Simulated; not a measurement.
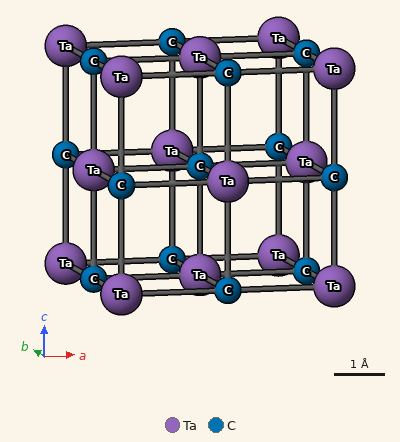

**Figure 1.** The structure as given in the input (ball-and-stick view of the cell 4 times as large as that of the calculation, set on its symmetry axes, seen slightly off an axis). Near neighbours in the crystal (not all of them lie inside the picture): Ta has 6 C at 2.23 Å; C has 6 Ta at 2.23 Å.

## Single-point calculation of TaC

System: TaC (Fm-3m, 2 atoms in the cell).
Method: DFT, r2SCAN, plane waves, PAW, no spin polarisation.

The structure derives from an entry of the Crystallography Open Database.

## Input file
```yaml
crystal:
  lattice:
    - [0.0, 2.226998583, 2.226998583]
    - [2.226998583, 0.0, 2.226998583]
    - [2.226998583, 2.226998583, 0.0]
  atoms:
    - { symbol: Ta, position: [0.0, 0.0, 0.0] }
    - { symbol: C, position: [0.5, 0.5, 0.5] }
basis:
  ecutwfc: "700 eV"
  ecutrho_ratio: 4
kpoints:
  mp_grid: { grid: [5, 5, 5] }
hamiltonian:
  xc: r2scan
scf:
  occupations: { method: gaussian, width: 0.05 }
output:
  forces: true
  stress: true
```

Hardware: 4 threads of Intel Xeon @ 2.50GHz (Skylake/Cascade Lake), 189 GiB of memory available, shared host.

Launched with:
```bash
dft run input.yaml --threads 4 --pin off --max-ram 9216MiB --backend cpu --events-out ev --progress --plain --runs-dir out
```

## What the program printed
```
Engine: dft, x86_64-unknown-linux-gnu
Pseudopotentials: kind: paw
Pseudopotential: Ta, paw, valence charge 13, recommended cutoff 500 eV (meta_gga), Ta.paw
Pseudopotential: C, paw, valence charge 4, recommended cutoff 500 eV (meta_gga), C.paw
Functional definition: r2SCAN
  parameter k0 = 0.174
  parameter k1 = 0.065
  parameter a1 = 4.9479
  exchange = r2scan_x(k0 = k0, k1 = k1, a1 = a1)
  correlation = r2scan_c
Crystal: 2 atoms, lattice volume = 22.090 Å³
Basis set: ecut = 700 eV, 941 PW (Γ), exchange–correlation on 120×120×120 points (64 copies of the dense FFT grid, shifted against one another)
Bands: 13, of which v1, the nominal top of the filled ones, is band 9 counted from 1 (8 counted from 0)
Symmetry: 48 space group operations
Space group: Fm-3m (ITA 225), of the structure as read, at distance tolerance 2.8e-5 Å
k-points: 10 of 125
Non-local potential: Ta, projectors of the file, l = 0: 3, l = 1: 2, l = 2: 2, l = 3: 1
Non-local potential: C, projectors of the file, l = 0: 2, l = 1: 2, l = 2: 1
PAW form: soft (Blöchl's): semilocal exchange-correlation on the pseudo side does not see the compensation charge
PAW frozen core: Ta, regenerated for the run's functional (the file was generated under x = pbe(κ = 0.804, μ = 0.2195149727645171), c = pbe(β = 0.06672455060314922))
PAW frozen core: C, regenerated for the run's functional (the file was generated under x = pbe(κ = 0.804, μ = 0.2195149727645171), c = pbe(β = 0.06672455060314922))
PAW one-centre angular grid: Ta, 590 points (default); XC on 160 Gauss nodes
PAW one-centre angular grid: C, 302 points (default); XC on 239 of its mesh's 2573 points in the sphere
Initial density: superposition of atomic densities (neutral atoms: chi_scale 0, normalization atom), corrected by the library's trained network
Initial wavefunctions: pseudopotential atomic-orbital guess
Functional: x = r2scan, c = r2scan; τ floored in thin density (d = 2e-4 eV/Å³)
SCF iter   1: F=—  HF=-10197.347454 eV  |F-HF|=—  |Δ(HF+E_count)|=         —  Δρ=7.27e-3  dr2=4.40e-3  dr2_τ=1.49e-1  ethr=1.77e-3  ⟨swp⟩=6.0  Hψ=745  notcnv=0
preconditioner: auto → none  [insulator: Δε(μ)=0.413 eV  Ē_g=10.941 eV  σ=0.050 eV  W_gap=0.72  n_scr=8 (ndim 8)  ℏωp=23.7 eV  f_vac=0.000  D(μ)=2.44/eV (n_scr^D=26)  ε∞_Penn≈5.7]
SCF iter   2: F=—  HF=-10197.393547 eV  |F-HF|=—  |Δ(HF+E_count)|=   4.61e-2  Δρ=4.67e-3  dr2=2.25e-3  dr2_τ=1.61e-4  ethr=2.59e-5  ⟨swp⟩=2.4  Hψ=314  notcnv=0  defer=4
SCF iter   3: F=—  HF=-10197.395460 eV  |F-HF|=—  |Δ(HF+E_count)|=   1.91e-3  Δρ=3.70e-3  dr2=4.17e-3  dr2_τ=2.96e-4  ethr=1.32e-5  ⟨swp⟩=2.3  Hψ=228  notcnv=0  defer=4
SCF iter   4: F=—  HF=-10197.394707 eV  |F-HF|=—  |Δ(HF+E_count)|=   7.54e-4  Δρ=1.65e-3  dr2=7.54e-4  dr2_τ=1.32e-5  ethr=1.32e-5  ⟨swp⟩=2.5  Hψ=173  notcnv=0  defer=4
SCF iter   5: F=—  HF=-10197.394589 eV  |F-HF|=—  |Δ(HF+E_count)|=   1.18e-4  Δρ=7.45e-5  dr2=1.21e-6  dr2_τ=1.15e-7  ethr=4.43e-6  ⟨swp⟩=2.0  Hψ=167  notcnv=0  defer=4
SCF iter   6: F=—  HF=-10197.394587 eV  |F-HF|=—  |Δ(HF+E_count)|=   1.58e-6  Δρ=1.77e-5  dr2=5.43e-8  dr2_τ=7.47e-9  ethr=5.88e-10  ⟨swp⟩=3.5  Hψ=566  notcnv=0
SCF iter   7: F=-10197.394587 eV  HF=-10197.394587 eV  |F-HF|=1.73e-9  |Δ(HF+E_count)|=   1.35e-7  Δρ=8.64e-6  dr2=1.55e-8  dr2_τ=1.39e-9  ethr=3.20e-10  ⟨swp⟩=3.0  Hψ=490  notcnv=0
SCF 1 converged in 7 iterations: F = -10197.394587 eV  dr2 = 1.55e-8
  greatest PAW one-centre occupation: 0.998 electrons in one spin orbital (limit 2), on the Ta atom at site 0 (counted from 0), in its partial waves of l = 0
```

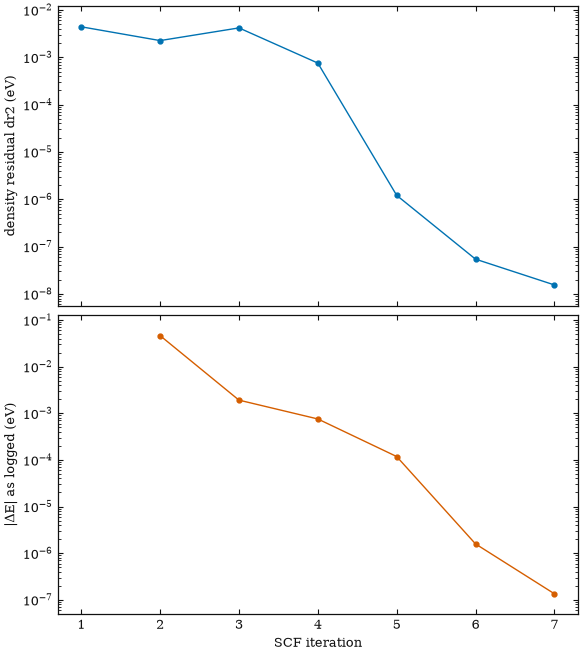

**Figure 2.** Convergence of the self-consistent field: density residual dr2 and size of the energy change against the SCF iteration. The residual falls almost steadily, with no more than small rises.

```
SCF converged after 7 iterations
Free energy (F): -10197.394587 eV
Harris-Foulkes:  -10197.394587 eV  (|F-HF|=1.73e-9)
Internal energy: -10197.391534 eV  (E = F + TS)
E sigma→0 (E₀):  -10197.393061 eV
Entropy (-TS):   -0.003053 eV (-1.527 meV/atom)
Fermi energy:    20.049921 eV
--- Per-component energies (eV) ---
  E_band       = -78.778007
  E_kinetic    = 458.278493
  E_local      = -552.418792  (includes V_loc(G=0)·N_el)
  E_nonlocal   = 40.826564
  E_hartree    = 188.410656
  E_xc         = -253.556155
  E_vxc        = -289.379385  (∫ρ·V_xc dr)
  E_paw        = -8523.848997  (= ΣΔE_a)
  E_vpaw       = -127.323869  (= ΣTr[D̂ρ^β])
  E_aug_tail   = 0.000003  (compensation charges beyond the density's cutoff)
  E_vtau       = 14.418551  (kinetic-family band-sum trace: ∫τ·v_τ [+ j·A + Jᵃ·Aᵃ] dr)
  E_ewald      = -1554.302252
  E_core_change = -0.781054  (= ΣΔE_core)
  E_smearing   = -0.003053  (= −TS)
  E_closure    = 0.000000  (closes the sum)
  Σ components = -10197.394587   (vs F -10197.394587, Δ=0.00e0)
--- Forces (eV/Å), atoms counted from 1 ---
  atom   1  Ta    -0.00000000    -0.00000000     0.00000000
  atom   2  C      0.00000000     0.00000000     0.00000000
  max |Σ_I F_I| component: 2.56e-30 eV/Å
--- Stress (GPa, compression-positive) ---
        1.709164       0.000000       0.000000
        0.000000       1.709164      -0.000000
       -0.000000       0.000000       1.709164
  P = ⅓ Tr σ = 1.7092 GPa (17.092 kbar)
```

## Summary

```json
{"quantity": "outcome", "value": "converged"}
{"quantity": "space group (tolerance 0.01 Å)", "value": "Fm-3m (225)"}
{"quantity": "electrons treated", "value": "17"}
{"quantity": "free energy", "value": "−10197.3946 eV"}
{"quantity": "Fermi energy", "value": "20.050 eV"}
{"quantity": "pressure", "value": "1.71 GPa"}
{"quantity": "largest force (length of the vector)", "value": "under 0.001 eV/Å"}
{"quantity": "wall time", "value": "1.9 s (CPU time 4.7 s)"}
{"quantity": "peak memory", "value": "0.42 GiB"}
```

## Remarks

Settings chosen away from the usual ones: basis.ecutwfc = "700 eV", kpoints.mp_grid.grid = [5, 5, 5]. These settings are looser than, or depart from, a standard set-up, so the numbers are not reference values for this system. Spin–orbit coupling is left out, which matters for Ta.
